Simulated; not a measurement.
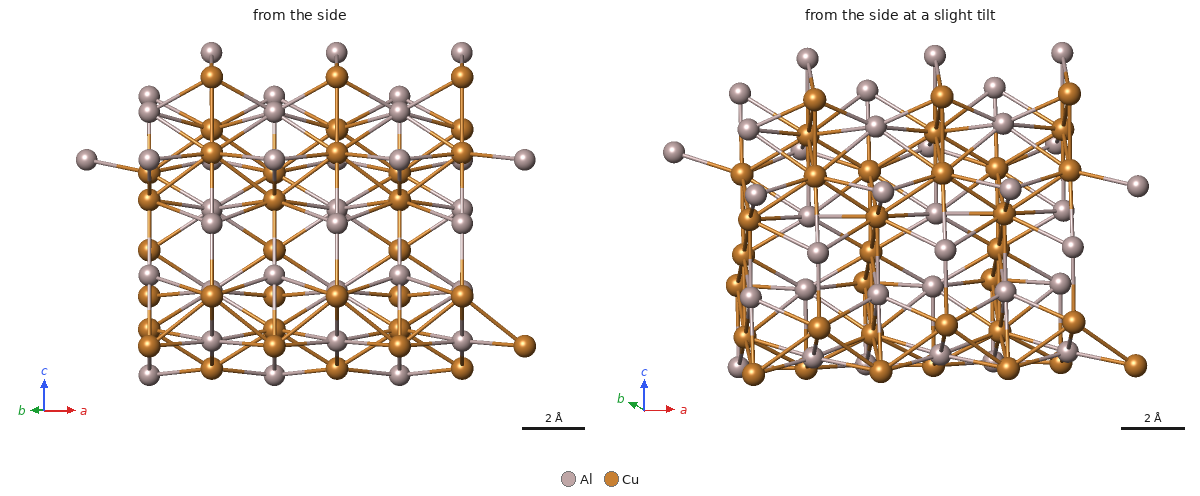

A ball-and-stick picture of a periodic slab, seen from the side and from the side at a slight tilt. The surface normal points up in side views; the vacuum is left out. 3×1 cells are drawn in the plane, with atoms at the edges repeated.

The cell holds 10 Al, 10 Cu. The slab was cut from bulk AlCu (C2/m).

**What is exposed at the top and at the bottom?**

The top face ends in Al, the bottom face in Al and Cu. The faces differ, so the slab can carry a dipole.

**How far apart are the outermost atoms along the normal?**

About 11 Å from the lowest to the highest atom.

**Which (hkl) is this?**

(0 0 1).

Method used: unnamed code, DFT PBE, scalar-relativistic, plane waves, PAW. It ran with plane waves up to 420 eV, a 9×6×1 k-point mesh, Gaussian smearing of 0.1 eV, no spin polarisation.

**What work functions does the calculation give?**

4.59 eV at the top and 4.26 eV at the bottom.

Its origin is a structure based on an entry of the Crystallography Open Database, from which, or from its relaxed cell, a slab was cut. The atoms were relaxed in a fixed cell with the program, DFT PBE, scalar-relativistic, plane waves, PAW.

Run time: the PBE relaxation behind this (20 atoms in its input) took 18 min on 2 threads of Intel Xeon at 2.6 GHz (Ice Lake), with a peak memory of 2.4 GiB. Command: `dft run input.yaml --threads 2 --pin off --max-ram 5120MiB --backend cpu --events-out ev --progress --plain --runs-dir out`. The host was shared with other jobs. The program was a development build.
